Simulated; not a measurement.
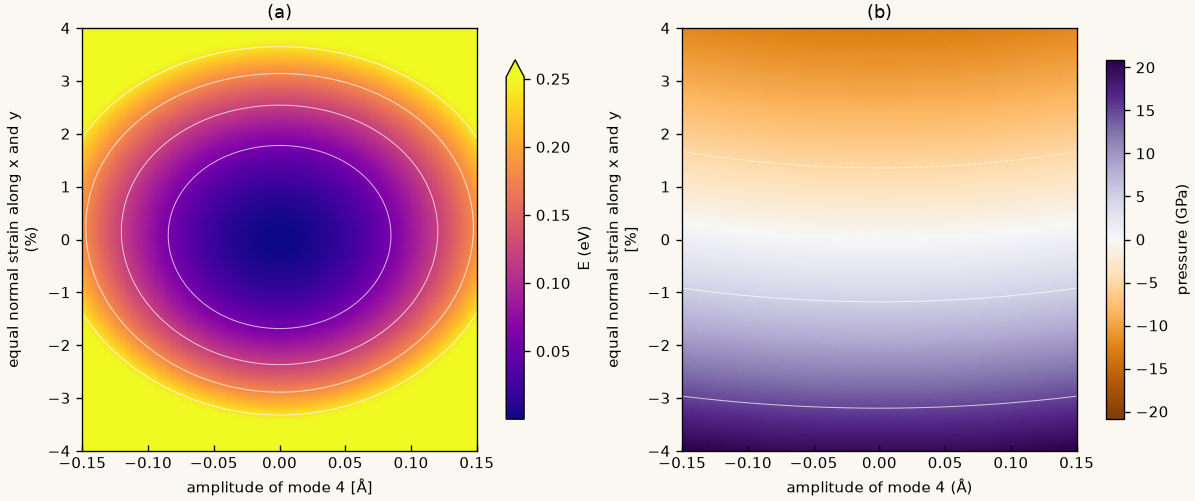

Al₃Ru₂ (I4/mmm, No. 139; 5 atoms in the cell). The energy is mapped over a normal mode and a strain (zone-centre modes of the 5-atom cell of this scan) (x along [1 0 0], y along [0 1 0], z along [0 0 1] of the conventional cell). First axis: amplitude of mode 4 (145 cm⁻¹), largest displacement in the unstrained cell. Second axis: equal normal strain along x and y. Nothing is relaxed (the pattern is fixed in fractional coordinates). Grid: 7 × 7 points; 28 points were computed and 21 follow by symmetry. Points are written as (first, second). Energies: eV per cell, counted from the lowest grid point. The calculation used DFT PBEsol, scalar-relativistic, plane waves, PAW. Settings: cutoff 420 eV, k-mesh 18×18×18, gaussian smearing 0.15 eV, no spin polarisation.

Panel (a) is the energy; panel (b) is the computed pressure, in GPa.

In the figure: a smooth colour map with a few white contour lines, one colour for all values above the top of the scale. Between grid points the surface is interpolated.

**How does the pressure vary over the map, and what is it at the lowest grid point?**

It runs from −12.9 GPa at (0.00 Å, 4.00 %) to 20.9 GPa at (−0.15 Å, −4.00 %). At the lowest grid point, (0.00 Å, 0.00 %), it is 0.0 GPa.

PAW datasets: the set soft_1.

The run behind this (5 atoms in its input) needed 28 min of wall time on 4 threads of Arm Neoverse N1. The command was `dft run input.yaml --threads 4 --pin off --max-ram 8192MiB --backend cpu --events-out ev --progress --plain --runs-dir out`. The host was shared, so the time is rough. The program was a development build.
